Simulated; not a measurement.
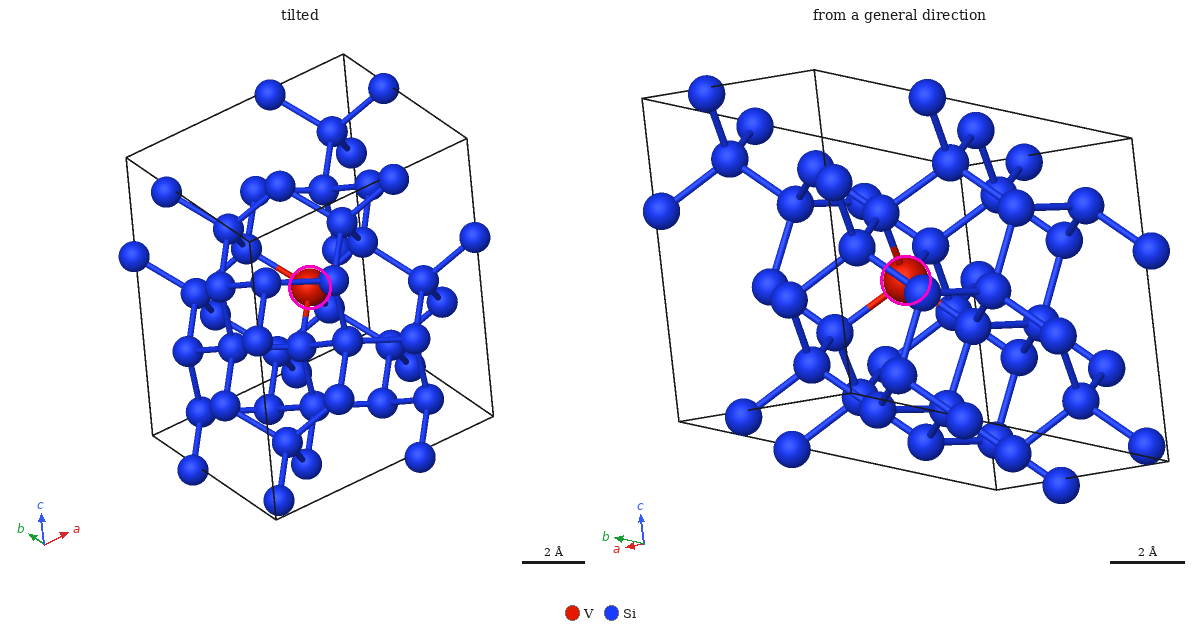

Ball-and-stick drawing of the structure, looking slightly off an axis and from a general direction. The wireframe shows the supercell. The host is Si, in a cell of 36 sites, and the cell is neutral. A ring marks the defect's site.

### Which defect is modelled here, and what are its neighbours?

Vanadium on a silicon site (a substitutional impurity). It is bonded to four Si in a tetrahedral arrangement at about 2.4 Å.

Electronic-structure method: unnamed code, DFT PBE, scalar-relativistic, plane waves, PAW. Parameters: an energy cutoff of 420 eV, k-point mesh 2×2×2, Gaussian smearing of 0.02 eV, collinear spins.

### Does the defect leave unpaired spin?

Yes, a net moment of 1.0 μB per cell in this solution.

The atoms were relaxed in the host's cell with DFT PBE, scalar-relativistic, plane waves, PAW.

The PBE relaxation behind this (36 atoms in its input) needed 2.9 min on 4 threads of Arm Neoverse V2, with a peak memory of 2 GiB. The machine was shared, and the program was a development build.
